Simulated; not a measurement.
**Run report: Al$_{15}$BP$_{16}$, geometry relaxation (part 3 of 3)**

Al$_{15}$BP$_{16}$ (defect cell, 32 atoms in the cell); DFT PBE, scalar-relativistic, plane waves, PAW, no spin polarisation; cutoff 420 eV, 2×2×2 k-mesh, Gaussian smearing of 0.01 eV. The structure derives from a Materials Project entry. It belongs to a series of runs on one base structure; here: B on a Al site (a), charge +0, atoms relaxed at the host's cell.

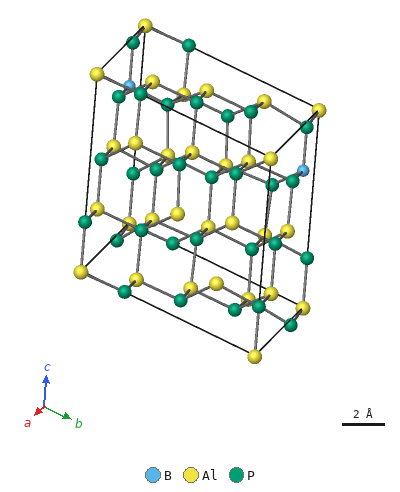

*The geometry at step 3 of the log (ball-and-stick view of the cell of the calculation, seen slightly off an axis).*

## Trajectory as extended XYZ (Å, eV, eV/Å), 5 frames, from step=1 to step=5
```
32
Lattice="5.5073 5.5073 -5.5073 -5.5073 -5.5073 -5.5073 -5.5073 5.5073 5.5073" Properties=species:S:1:pos:R:3:forces:R:3 step=1 energy=-20325.92088
B    -2.7462    5.5141    2.6836    0.0969   0.1205   0.1342
Al   -5.5073    2.7537   -2.7537   -0.0221  -0.0023   0.1695
Al   -2.7537    5.5073   -2.7537    0.0133   0.0029   0.0486
Al    2.7537    5.5073   -2.7537    0.0096  -0.0100  -0.0100
Al   -5.5073   -5.5073   -5.5073    0.0302   0.0671  -0.0940
Al   -2.7537   -2.7537   -5.5073    0.0254   0.0823  -0.0067
Al    0.0000    0.0000   -5.5073   -0.0734   0.1091  -0.0446
Al    2.7537    2.7537   -5.5073   -0.1003   0.0154   0.0123
Al   -5.5073    2.7537    2.7537   -0.1579  -0.1241   0.2520
Al    0.0000    5.5073    0.0000   -0.1325   0.0178   0.1445
Al   -2.7537    2.7537   -5.5073    0.2531   0.2808  -0.2575
Al   -5.5073   -2.7537   -2.7537    0.0777   0.0117  -0.1211
Al   -2.7537    0.0000   -2.7537   -0.0371   0.0012  -0.0068
Al    0.0000    2.7537   -2.7537   -0.3173   0.3278  -0.3729
Al   -5.5073    0.0000    0.0000    0.2786   0.3438   0.2144
Al   -2.7537    2.7537    0.0000   -0.0224   0.0461   0.0339
P    -4.2004   -4.0403   -6.8751    1.5203  -1.7741  -0.6855
P    -1.3768   -1.3768   -6.8842    0.0369  -0.0001   0.0126
P     1.3768    1.3768   -6.8842   -0.0015  -0.0103   0.0275
P     1.3768    6.8842   -1.3768   -0.0073   0.0590   0.0154
P    -6.8842   -4.1305   -4.1305   -0.0426   0.0230   0.0605
P    -4.1305   -1.3768   -4.1305    0.0373   0.0063  -0.0102
P    -1.3768    1.3768   -4.1305    0.0049   0.0267  -0.0288
P     1.3768    4.1305   -4.1305   -0.0354   0.0093  -0.0307
P    -1.3768   -1.3768   -1.3768    0.0283  -0.0333   0.0403
P    -6.9084    1.3881   -4.1052   -1.0168  -1.3927   0.8044
P    -4.1305    4.1305   -4.1305   -0.0114  -0.0054  -0.0873
P    -6.8039   -1.3237   -1.3886   -2.0504   0.3931  -1.0792
P    -4.1305    1.3768   -1.3768    0.0383   0.0669   0.0222
P    -1.3768    4.1305   -1.3768   -0.0526   0.0683   0.0214
P    -6.8842    1.3768    1.3768   -0.0220  -0.0083  -0.0436
P    -4.1803    4.1082    1.3778    1.6520   1.2815   0.8651
32
Lattice="5.5073 5.5073 -5.5073 -5.5073 -5.5073 -5.5073 -5.5073 5.5073 5.5073" Properties=species:S:1:pos:R:3:forces:R:3 step=2 energy=-20327.16701
B    -2.7489    5.5263    2.7203   -0.0535  -0.0264   0.1463
Al   -5.5288    2.7333   -2.7560   -0.0575  -0.0468   0.0406
Al   -2.7554    5.5085   -2.7537   -0.0114   0.0027  -0.0166
Al    2.7515    5.5065   -2.7530   -0.0146   0.0033   0.0005
Al   -5.4933   -5.5003   -5.5247    0.0598  -0.0039  -0.0634
Al   -2.7573   -2.7680   -5.5272    0.0368  -0.0251  -0.0390
Al    0.0175   -0.0008   -5.4893    0.0486   0.0432   0.0553
Al    2.7530    2.7372   -5.4891   -0.0659  -0.0473   0.0608
Al   -5.4878    2.7758    2.7510    0.0002   0.0049   0.0779
Al   -0.0169    5.5100    0.0179   -0.1120  -0.0042   0.1088
Al   -2.7451    2.7741   -5.5266    0.0340   0.1807  -0.1662
Al   -5.5260   -2.7307   -2.7504   -0.0194   0.0512  -0.0685
Al   -2.7542    0.0011   -2.7528    0.0031   0.0025   0.0021
Al    0.0186    2.7364   -2.7508   -0.1038   0.1193  -0.1514
Al   -5.5307   -0.0018   -0.0267    0.0579   0.1506   0.0430
Al   -2.7548    2.7719    0.0156    0.0100   0.1030   0.1031
P    -4.0831   -4.1687   -6.9630    0.9600  -1.0301  -0.6077
P    -1.3701   -1.3733   -6.8793    0.0580  -0.0251   0.0580
P     1.3707    1.3825   -6.8858   -0.0770   0.0831   0.0156
P     1.3726    6.8868   -1.3707   -0.0679   0.0167   0.0687
P    -6.8830   -4.1297   -4.1299    0.0725   0.0255  -0.0784
P    -4.1260   -1.3798   -4.1355   -0.0329  -0.0591  -0.0646
P    -1.3785    1.3833   -4.1357    0.0259   0.0674  -0.0655
P     1.3670    4.1360   -4.1389   -0.0672  -0.0230  -0.0706
P    -1.3786   -1.3823   -1.3695    0.0167  -0.0570   0.0599
P    -6.9850    1.2953   -4.0406   -0.5645  -0.7058   0.5710
P    -4.1373    4.1253   -4.1335   -0.0644  -0.0612  -0.0187
P    -6.9400   -1.2656   -1.4722   -1.0438   0.4404  -0.6498
P    -4.1267    1.3857   -1.3720   -0.0320   0.0601   0.0585
P    -1.3744    4.1304   -1.3790    0.0799  -0.0761   0.0178
P    -6.8807    1.3829    1.3761    0.0678   0.0738  -0.0252
P    -4.0621    4.2095    1.4610    0.8564   0.7623   0.5980
32
Lattice="5.5073 5.5073 -5.5073 -5.5073 -5.5073 -5.5073 -5.5073 5.5073 5.5073" Properties=species:S:1:pos:R:3:forces:R:3 step=3 energy=-20327.68829
B    -2.7554    5.5123    2.7519    0.0006  -0.0017  -0.0007
Al   -5.5607    2.7061   -2.7403   -0.0292  -0.0280  -0.0116
Al   -2.7560    5.5115   -2.7535    0.0002   0.0030  -0.0088
Al    2.7515    5.5117   -2.7551   -0.0009  -0.0015  -0.0004
Al   -5.4574   -5.5176   -5.5605    0.0315   0.0064  -0.0312
Al   -2.7404   -2.8010   -5.5609   -0.0058  -0.0338  -0.0289
Al    0.0499    0.0187   -5.4564    0.0296  -0.0052   0.0274
Al    2.7381    2.7065   -5.4571    0.0035  -0.0290   0.0292
Al   -5.4572    2.8101    2.7670    0.0269   0.0269  -0.0104
Al   -0.0529    5.4966    0.0505   -0.0326   0.0088   0.0282
Al   -2.7690    2.8102   -5.5611    0.0000   0.0307  -0.0294
Al   -5.5611   -2.6976   -2.7696   -0.0287   0.0287   0.0059
Al   -2.7572    0.0045   -2.7556    0.0088   0.0024   0.0005
Al    0.0499    2.7054   -2.7699    0.0288  -0.0249   0.0059
Al   -5.5611    0.0186   -0.0534   -0.0282  -0.0047  -0.0255
Al   -2.7404    2.8098    0.0505   -0.0065   0.0299   0.0309
P    -3.9639   -4.2944   -7.0545    0.0075  -0.0083  -0.0018
P    -1.3517   -1.3621   -6.8592    0.0040   0.0093   0.0073
P     1.3477    1.4084   -6.8951   -0.0016   0.0030  -0.0091
P     1.3484    6.8784   -1.3514   -0.0029  -0.0069   0.0055
P    -6.8591   -4.1367   -4.1583    0.0032  -0.0078  -0.0071
P    -4.1219   -1.4001   -4.1589    0.0073  -0.0036  -0.0050
P    -1.3893    1.4080   -4.1589   -0.0101   0.0003  -0.0017
P     1.3482    4.1445   -4.1587   -0.0033   0.0114  -0.0058
P    -1.3893   -1.3984   -1.3524   -0.0075  -0.0068   0.0080
P    -7.0540    1.2126   -3.9639   -0.0048  -0.0045   0.0077
P    -4.1586    4.1082   -4.1218   -0.0054  -0.0066   0.0099
P    -7.0541   -1.2034   -1.5475   -0.0083   0.0044  -0.0042
P    -4.1221    1.4082   -1.3511    0.0079   0.0035   0.0054
P    -1.3515    4.1080   -1.3885    0.0052  -0.0069  -0.0075
P    -6.8596    1.4072    1.3858    0.0067   0.0084   0.0113
P    -3.9634    4.3036    1.5439    0.0042   0.0029   0.0059
32
Lattice="5.5073 5.5073 -5.5073 -5.5073 -5.5073 -5.5073 -5.5073 5.5073 5.5073" Properties=species:S:1:pos:R:3:forces:R:3 step=4 energy=-20327.68830
B    -2.7554    5.5123    2.7519    0.0005  -0.0018  -0.0007
Al   -5.5607    2.7061   -2.7403   -0.0294  -0.0281  -0.0115
Al   -2.7560    5.5115   -2.7535    0.0002   0.0030  -0.0087
Al    2.7515    5.5117   -2.7551   -0.0009  -0.0015  -0.0005
Al   -5.4574   -5.5176   -5.5605    0.0317   0.0064  -0.0314
Al   -2.7404   -2.8010   -5.5609   -0.0058  -0.0339  -0.0290
Al    0.0499    0.0187   -5.4564    0.0296  -0.0052   0.0275
Al    2.7381    2.7065   -5.4571    0.0034  -0.0291   0.0294
Al   -5.4572    2.8101    2.7670    0.0271   0.0271  -0.0103
Al   -0.0529    5.4966    0.0505   -0.0327   0.0088   0.0284
Al   -2.7690    2.8102   -5.5611   -0.0002   0.0308  -0.0295
Al   -5.5611   -2.6976   -2.7696   -0.0288   0.0288   0.0059
Al   -2.7572    0.0045   -2.7556    0.0088   0.0024   0.0004
Al    0.0499    2.7054   -2.7699    0.0289  -0.0250   0.0059
Al   -5.5611    0.0186   -0.0534   -0.0283  -0.0047  -0.0256
Al   -2.7404    2.8098    0.0505   -0.0065   0.0300   0.0310
P    -3.9639   -4.2944   -7.0545    0.0075  -0.0084  -0.0017
P    -1.3517   -1.3621   -6.8592    0.0041   0.0090   0.0072
P     1.3477    1.4084   -6.8951   -0.0015   0.0029  -0.0088
P     1.3484    6.8784   -1.3514   -0.0028  -0.0064   0.0055
P    -6.8591   -4.1367   -4.1583    0.0031  -0.0075  -0.0070
P    -4.1219   -1.4001   -4.1589    0.0070  -0.0035  -0.0049
P    -1.3893    1.4080   -4.1589   -0.0099   0.0002  -0.0017
P     1.3482    4.1445   -4.1587   -0.0033   0.0112  -0.0058
P    -1.3893   -1.3984   -1.3524   -0.0070  -0.0067   0.0079
P    -7.0540    1.2126   -3.9639   -0.0048  -0.0046   0.0077
P    -4.1586    4.1082   -4.1218   -0.0053  -0.0066   0.0094
P    -7.0541   -1.2034   -1.5475   -0.0084   0.0045  -0.0042
P    -4.1221    1.4082   -1.3511    0.0076   0.0034   0.0052
P    -1.3515    4.1080   -1.3885    0.0051  -0.0068  -0.0072
P    -6.8596    1.4072    1.3858    0.0066   0.0083   0.0110
P    -3.9634    4.3036    1.5439    0.0041   0.0029   0.0061
32
Lattice="5.5073 5.5073 -5.5073 -5.5073 -5.5073 -5.5073 -5.5073 5.5073 5.5073" Properties=species:S:1:pos:R:3:forces:R:3 step=5 energy=-20327.68991
B    -2.7555    5.5117    2.7522    0.0003   0.0000   0.0005
Al   -5.5653    2.7019   -2.7382    0.0015   0.0017  -0.0016
Al   -2.7556    5.5118   -2.7551    0.0008  -0.0003  -0.0001
Al    2.7517    5.5118   -2.7552    0.0007  -0.0004   0.0003
Al   -5.4529   -5.5200   -5.5648   -0.0018   0.0021   0.0010
Al   -2.7384   -2.8054   -5.5649   -0.0024   0.0017   0.0012
Al    0.0544    0.0213   -5.4526   -0.0014  -0.0023  -0.0017
Al    2.7351    2.7019   -5.4527    0.0018   0.0013  -0.0014
Al   -5.4529    2.8142    2.7693   -0.0015  -0.0014  -0.0021
Al   -0.0578    5.4947    0.0547    0.0011   0.0023  -0.0016
Al   -2.7721    2.8143   -5.5649    0.0013  -0.0016   0.0012
Al   -5.5652   -2.6933   -2.7721    0.0012  -0.0008   0.0024
Al   -2.7557    0.0044   -2.7552    0.0010  -0.0003   0.0004
Al    0.0543    2.7018   -2.7721   -0.0016   0.0018   0.0025
Al   -5.5653    0.0212   -0.0575    0.0016  -0.0019   0.0008
Al   -2.7383    2.8141    0.0546   -0.0029  -0.0011  -0.0014
P    -3.9617   -4.2968   -7.0562    0.0045  -0.0042  -0.0044
P    -1.3498   -1.3601   -6.8569   -0.0020  -0.0020  -0.0020
P     1.3463    1.4100   -6.8977    0.0015  -0.0017   0.0012
P     1.3464    6.8764   -1.3494    0.0013   0.0014  -0.0019
P    -6.8571   -4.1385   -4.1608   -0.0018   0.0015   0.0019
P    -4.1200   -1.4014   -4.1608   -0.0016   0.0014   0.0016
P    -1.3909    1.4100   -4.1608    0.0020  -0.0020   0.0022
P     1.3463    4.1470   -4.1608    0.0017  -0.0014   0.0021
P    -1.3909   -1.4012   -1.3495    0.0016   0.0020  -0.0020
P    -7.0566    1.2105   -3.9613   -0.0039  -0.0039   0.0037
P    -4.1610    4.1059   -4.1197    0.0017   0.0021  -0.0015
P    -7.0565   -1.2018   -1.5490   -0.0039   0.0038  -0.0036
P    -4.1201    1.4100   -1.3494   -0.0014  -0.0015  -0.0017
P    -1.3498    4.1061   -1.3906   -0.0015   0.0015   0.0017
P    -6.8571    1.4100    1.3877   -0.0022  -0.0021  -0.0015
P    -3.9616    4.3054    1.5460    0.0041   0.0043   0.0036
```

## Summary

| quantity | value |
| --- | --- |
| outcome | converged |
| electrons treated | 128 |
| free energy | −20327.6899 eV |
| Fermi energy | 5.512 eV |
| gap on the k-point mesh | 2.30 eV |
| final volume | 668.17 Å³ |
| largest force (length of the vector) at the end | 0.008 eV/Å |
| hardware | 4 threads of AMD EPYC (Zen 5), 32 GiB of memory available, shared host |
| wall time | 17 s (CPU time 65 s) |
| peak memory | 1.5 GiB |
